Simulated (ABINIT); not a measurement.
# Geometry relaxation of InP (part 1 of 2)

- system: InP (2 atoms in the cell)
- method: Kohn-Sham DFT of a periodic cell, PBEsol, PseudoDojo NC SR PBEsol v0.4.1 standard, no spin polarisation (ABINIT 10.8.3)

The structure derives from an entry of the Crystallography Open Database.

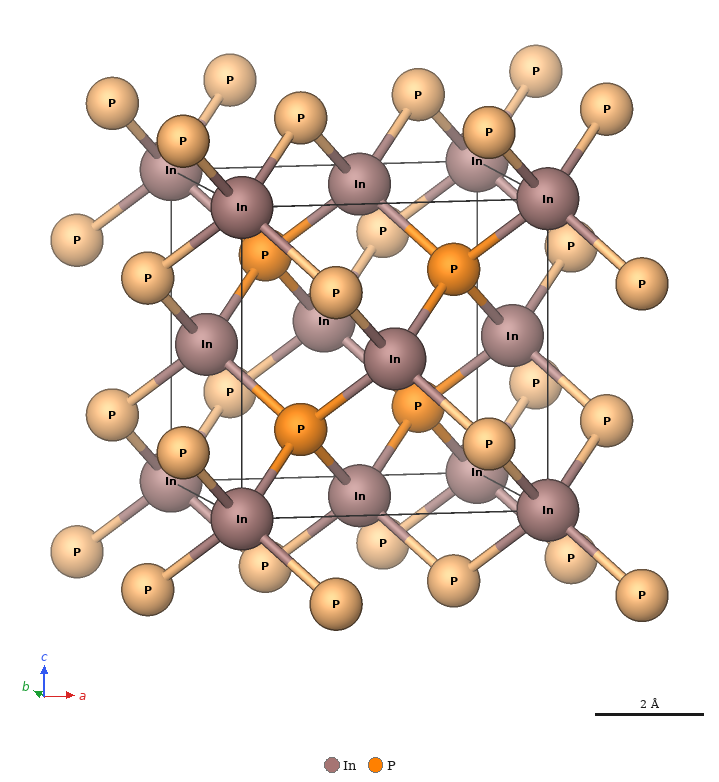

The starting structure (ball-and-stick view of the cell 4 times as large as that of the calculation, set on its symmetry axes, seen slightly off an axis; neighbours outside the cell are drawn fainter).

## The input
```
# Pseudopotentials
pp_dirpath "./"
pseudos "In.upf, P.upf"

# Structure
acell 7.83169184 7.83169184 7.83169184
rprim
     0.0000000000     0.7071067812     0.7071067812
     0.7071067812     0.0000000000     0.7071067812
     0.7071067812     0.7071067812     0.0000000000
ntypat 2
znucl 49 15
natom 2
typat 1 2
chkprim 0
chksymtnons 0
tolsym 1.0e-6
xred
            0.0            0.0            0.0
            3/4            3/4            3/4

# Plane-wave basis
ecut 952.398519 eV
ecutsm 0.5

# k points
kptopt 1
ngkpt 6 6 6
nshiftk 1
shiftk 0.0 0.0 0.0

# Exchange and correlation
ixc -116133

# Bands and occupations
nband 13
occopt 3
tsmear 0.00183747

# SCF cycle
nstep 80
tolvrs 1.0e-12

# Output
iomode 3
prteig 0
prtebands 0
prtwf 0
prtden 0

# Relaxation
ionmov 2
optcell 2
ntime 50
tolmxf 2.0e-5
dilatmx 1.08
```

Run on 4 threads of Arm Neoverse V1, 24 GiB of memory available, shared host.

Launch command:
```bash
mpirun --bind-to none -np 4 abinit run.abi > log 2>&1
```

## Output
```
.Version 10.8.3 of ABINIT
 Symmetries : space group F-4 3 m (#216); Bravais cF (face-center cubic)
================================================================================
 Values of the parameters that define the memory need of the present run
     intxc =       0    ionmov =       2      iscf =       7    lmnmax =       6
     lnmax =       6     mgfft =      48  mpssoang =       3    mqgrid =    3001
     natom =       2  nloc_mem =       1    nspden =       1   nspinor =       1
    nsppol =       1      nsym =      24    n1xccc =    2501    ntypat =       2
    occopt =       3   xclevel =       2
       mpw =        4248          nfft =      110592          nkpt =          16
================================================================================
================================================================================

--------------------------------------------------------------------------------
------------- Echo of variables that govern the present computation ------------
--------------------------------------------------------------------------------
 -outvars: echo values of preprocessed input variables --------
            acell      7.8316918400E+00  7.8316918400E+00  7.8316918400E+00 Bohr
              amu      1.14820000E+02  3.09737620E+01
          chkprim           0
      chksymtnons           0
          dilatmx      1.08000000E+00
             ecut      3.50000000E+01 Hartree
           ecutsm      5.00000000E-01 Hartree
           ionmov           2
              ixc     -116133
         kptrlatt        6    0    0      0    6    0      0    0    6
          kptrlen      4.69901510E+01
            natom           2
            nband          13
            ngfft          48      48      48
             nkpt          16
            nstep          80
             nsym          24
            ntime          50
           ntypat           2
           occopt           3
          optcell           2
           prtden           0
        prtebands           0
           prteig           0
            prtwf           0
            rprim      0.0000000000E+00  7.0710678120E-01  7.0710678120E-01
                       7.0710678120E-01  0.0000000000E+00  7.0710678120E-01
                       7.0710678120E-01  7.0710678120E-01  0.0000000000E+00
          spgroup         216
           tolmxf      2.00000000E-05
           tolsym      1.00000000E-06
           tolvrs      1.00000000E-12
           tsmear      1.83747000E-03 Hartree
            typat      1  2
           xangst      0.0000000000E+00  0.0000000000E+00  0.0000000000E+00
                       4.3957499971E+00  4.3957499971E+00  4.3957499971E+00
            xcart      0.0000000000E+00  0.0000000000E+00  0.0000000000E+00
                       8.3067636125E+00  8.3067636125E+00  8.3067636125E+00
             xred      0.0000000000E+00  0.0000000000E+00  0.0000000000E+00
                       7.5000000000E-01  7.5000000000E-01  7.5000000000E-01
            znucl       49.00000   15.00000

================================================================================

 chkinp: Checking input parameters for consistency.

================================================================================
== DATASET  1 ==================================================================

--- !DatasetInfo
iteration_state: {dtset: 1, }
dimensions: {natom: 2, nkpt: 16, mband: 13, nsppol: 1, nspinor: 1, nspden: 1, mpw: 4248, }
cutoff_energies: {ecut:  35.0, pawecutdg:  -1.0, }
electrons: {nelect:   1.80000000E+01, charge:   0.00000000E+00, occopt:   3.00000000E+00, tsmear:   1.83747000E-03, }
meta: {optdriver: 0, ionmov: 2, optcell: 2, iscf: 7, paral_kgb: 0, }
...

 Real(R)+Recip(G) space primitive vectors, cartesian coordinates (Bohr,Bohr^-1):
 R(1)=  0.0000000  5.5378424  5.5378424  G(1)= -0.0902879  0.0902879  0.0902879
 R(2)=  5.5378424  0.0000000  5.5378424  G(2)=  0.0902879 -0.0902879  0.0902879
 R(3)=  5.5378424  5.5378424  0.0000000  G(3)=  0.0902879  0.0902879 -0.0902879
 Unit cell volume ucvol=  3.3966576E+02 bohr^3
 Angles (23,13,12)=  6.00000000E+01  6.00000000E+01  6.00000000E+01 degrees

 getcut: wavevector=  0.0000  0.0000  0.0000  ngfft=  48  48  48
         ecut(hartree)=     40.824   => boxcut(ratio)=   2.13090

--- Pseudopotential description ------------------------------------------------
- pspini: atom type   1  psp file is ./In.upf
  49.00000  13.00000  180301                  znucl, zion, pspdat
12 -116133 2 -1 1940                          pspcod,pspxc,lmax,lloc,mmax
     nproj     2     2     2

- pspini: atom type   2  psp file is ./P.upf
  15.00000   5.00000  180301                  znucl, zion, pspdat
12 -116133 2 -1 1298                          pspcod,pspxc,lmax,lloc,mmax
     nproj     2     2     2

   5.84856983E+02                                ecore*ucvol(ha*bohr**3)
--------------------------------------------------------------------------------

================================================================================

=== [ionmov= 2] Broyden-Fletcher-Goldfarb-Shanno method (forces)
================================================================================

--- Iteration: ( 1/50) Internal Cycle: (1/1)
--------------------------------------------------------------------------------

---SELF-CONSISTENT-FIELD CONVERGENCE--------------------------------------------

--- !BeginCycle
iteration_state: {dtset: 1, itime: 1, icycle: 1, }
solver: {iscf: 7, nstep: 80, nline: 4, wfoptalg: 0, }
tolerances: {tolvrs: 1.00E-12, }
...

     iter   Etot(hartree)      deltaE(h)  residm     vres2
 ETOT  1  -72.475041545097    -7.248E+01 7.587E-01 4.488E+02
 ETOT  2  -73.207030669337    -7.320E-01 1.093E-02 2.441E+02
 ETOT  3  -73.232090831526    -2.506E-02 4.942E-03 1.282E+01
 ETOT  4  -73.233336743609    -1.246E-03 7.852E-04 2.549E-01
 ETOT  5  -73.233357991944    -2.125E-05 6.611E-04 3.632E-02
 ETOT  6  -73.233360524253    -2.532E-06 3.106E-04 1.192E-02
 ETOT  7  -73.233361920102    -1.396E-06 3.399E-04 4.651E-05
 ETOT  8  -73.233361927689    -7.587E-09 1.437E-04 1.242E-06
 ETOT  9  -73.233361927825    -1.362E-10 1.501E-04 1.328E-06
 ETOT 10  -73.233361927962    -1.363E-10 5.951E-05 2.432E-08
 ETOT 11  -73.233361927967    -5.159E-12 6.148E-05 2.756E-10
 ETOT 12  -73.233361927966     4.263E-13 2.361E-05 8.756E-11
 ETOT 13  -73.233361927964     2.075E-12 2.440E-05 5.428E-12
 ETOT 14  -73.233361927969    -4.718E-12 9.222E-06 9.594E-13

 At SCF step   14       vres2   =  9.59E-13 < tolvrs=  1.00E-12 =>converged.

 Cartesian components of stress tensor (hartree/bohr^3)
  sigma(1 1)= -2.41880475E-05  sigma(3 2)=  0.00000000E+00
  sigma(2 2)= -2.41880475E-05  sigma(3 1)=  0.00000000E+00
  sigma(3 3)= -2.41880475E-05  sigma(2 1)=  0.00000000E+00

--- !ResultsGS
iteration_state: {dtset: 1, itime: 1, icycle: 1, }
comment   : Summary of ground state results
lattice_vectors:
- [  0.0000000,   5.5378424,   5.5378424, ]
- [  5.5378424,   0.0000000,   5.5378424, ]
- [  5.5378424,   5.5378424,   0.0000000, ]
lattice_lengths: [   7.83169,    7.83169,    7.83169, ]
lattice_angles: [ 60.000,  60.000,  60.000, ] # degrees, (23, 13, 12)
lattice_volume:   3.3966576E+02
convergence: {deltae: -4.718E-12, res2:  9.594E-13, residm:  9.222E-06, diffor: null, }
etotal    :  -7.32333619E+01
entropy   :   0.00000000E+00
fermie    :   1.75579891E-01
cartesian_stress_tensor: # hartree/bohr^3
- [ -2.41880475E-05,   0.00000000E+00,   0.00000000E+00, ]
- [  0.00000000E+00,  -2.41880475E-05,   0.00000000E+00, ]
- [  0.00000000E+00,   0.00000000E+00,  -2.41880475E-05, ]
pressure_GPa:   7.1164E-01
xred      :
- [  0.0000E+00,   0.0000E+00,   0.0000E+00, In]
- [  7.5000E-01,   7.5000E-01,   7.5000E-01,  P]
cartesian_forces: # hartree/bohr
- [  3.79864381E-31,   3.79864381E-31,  -1.13959314E-30, ]
- [ -3.79864381E-31,  -3.79864381E-31,   1.13959314E-30, ]
force_length_stats: {min:   1.25986762E-30, max:   1.25986762E-30, mean:   1.25986762E-30, }
...

 Integrated electronic density in atomic spheres:
 ------------------------------------------------
 Atom  Sphere_radius  Integrated_density
    1        2.00000          9.89842815
    2        2.00000          2.74477236

---OUTPUT-----------------------------------------------------------------------

 Cartesian coordinates (xcart) [bohr]
  0.00000000000000E+00  0.00000000000000E+00  0.00000000000000E+00
  8.30676361249906E+00  8.30676361249906E+00  8.30676361249906E+00
 Reduced coordinates (xred)
  0.00000000000000E+00  0.00000000000000E+00  0.00000000000000E+00
  7.50000000000000E-01  7.50000000000000E-01  7.50000000000000E-01
 Cartesian forces (fcart) [Ha/bohr]; max,rms= 1.13959E-30 7.27385E-31 (free atoms)
  3.79864381374245E-31  3.79864381374245E-31 -1.13959314412274E-30
 -3.79864381374245E-31 -3.79864381374245E-31  1.13959314412274E-30
 Gradient of E wrt nuclear positions in reduced coordinates (gred)
  4.20725816117873E-30  4.20725816117873E-30 -4.20725816117873E-30
 -4.20725816117873E-30 -4.20725816117873E-30  4.20725816117873E-30
 Scale of Primitive Cell (acell) [bohr]
  7.83169184000000E+00  7.83169184000000E+00  7.83169184000000E+00
 Real space primitive translations (rprimd) [bohr]
  0.00000000000000E+00  5.53784240833271E+00  5.53784240833271E+00
  5.53784240833271E+00  0.00000000000000E+00  5.53784240833271E+00
  5.53784240833271E+00  5.53784240833271E+00  0.00000000000000E+00
 Unitary Cell Volume (ucvol) [Bohr^3]=  3.39665763076324E+02
 Angles (23,13,12)= [degrees]
  6.00000000000000E+01  6.00000000000000E+01  6.00000000000000E+01
 Lengths [Bohr]
  7.83169184014900E+00  7.83169184014900E+00  7.83169184014900E+00
 Stress tensor in cartesian coordinates (strten) [Ha/bohr^3]
 -2.41880474946060E-05  0.00000000000000E+00  0.00000000000000E+00
  0.00000000000000E+00 -2.41880474946051E-05  0.00000000000000E+00
  0.00000000000000E+00  0.00000000000000E+00 -2.41880474946060E-05
 Total energy (etotal) [Ha]= -7.32333619279690E+01

--- Iteration: ( 2/50) Internal Cycle: (1/1)
--------------------------------------------------------------------------------

---SELF-CONSISTENT-FIELD CONVERGENCE--------------------------------------------

--- !BeginCycle
iteration_state: {dtset: 1, itime: 2, icycle: 1, }
solver: {iscf: 7, nstep: 80, nline: 4, wfoptalg: 0, }
tolerances: {tolvrs: 1.00E-12, }
...

     iter   Etot(hartree)      deltaE(h)  residm     vres2
 ETOT  1  -73.233316384911    -7.323E+01 6.662E-06 8.488E-01
 ETOT  2  -73.233371001478    -5.462E-05 3.297E-06 5.937E-02
 ETOT  3  -73.233377353901    -6.352E-06 1.634E-06 9.523E-03
 ETOT  4  -73.233377903450    -5.495E-07 4.525E-06 1.975E-04
 ETOT  5  -73.233377915514    -1.206E-08 7.095E-07 1.072E-05
 ETOT  6  -73.233377916269    -7.550E-10 3.980E-06 1.545E-07
 ETOT  7  -73.233377916282    -1.242E-11 3.960E-07 3.559E-09
 ETOT  8  -73.233377916281     9.379E-13 3.405E-06 6.109E-10
 ETOT  9  -73.233377916281    -6.253E-13 3.331E-07 3.705E-11
 ETOT 10  -73.233377916279     2.316E-12 3.072E-06 1.242E-12
 ETOT 11  -73.233377916282    -2.871E-12 2.907E-07 6.616E-15

 At SCF step   11       vres2   =  6.62E-15 < tolvrs=  1.00E-12 =>converged.

 Cartesian components of stress tensor (hartree/bohr^3)
  sigma(1 1)= -1.90359804E-05  sigma(3 2)=  0.00000000E+00
  sigma(2 2)= -1.90359804E-05  sigma(3 1)=  0.00000000E+00
  sigma(3 3)= -1.90359804E-05  sigma(2 1)=  0.00000000E+00

--- !ResultsGS
iteration_state: {dtset: 1, itime: 2, icycle: 1, }
comment   : Summary of ground state results
lattice_vectors:
- [  0.0000000,   5.5418609,   5.5418609, ]
- [  5.5418609,   0.0000000,   5.5418609, ]
- [  5.5418609,   5.5418609,   0.0000000, ]
lattice_lengths: [   7.83737,    7.83737,    7.83737, ]
lattice_angles: [ 60.000,  60.000,  60.000, ] # degrees, (23, 13, 12)
lattice_volume:   3.4040573E+02
convergence: {deltae: -2.871E-12, res2:  6.616E-15, residm:  2.907E-07, diffor: null, }
etotal    :  -7.32333779E+01
entropy   :   0.00000000E+00
fermie    :   1.74546136E-01
cartesian_stress_tensor: # hartree/bohr^3
- [ -1.90359804E-05,   0.00000000E+00,   0.00000000E+00, ]
- [  0.00000000E+00,  -1.90359804E-05,   0.00000000E+00, ]
- [  0.00000000E+00,   0.00000000E+00,  -1.90359804E-05, ]
pressure_GPa:   5.6006E-01
xred      :
- [ -1.0289E-31,  -1.0289E-31,   1.7149E-31, In]
- [  7.5000E-01,   7.5000E-01,   7.5000E-01,  P]
cartesian_forces: # hartree/bohr
- [ -1.89794468E-30,   1.13876681E-30,  -3.79588936E-31, ]
- [  1.89794468E-30,  -1.13876681E-30,   3.79588936E-31, ]
force_length_stats: {min:   2.24567843E-30, max:   2.24567843E-30, mean:   2.24567843E-30, }
...

 Integrated electronic density in atomic spheres:
 ------------------------------------------------
 Atom  Sphere_radius  Integrated_density
    1        2.00000          9.90214706
    2        2.00000          2.74770240

---OUTPUT-----------------------------------------------------------------------
```
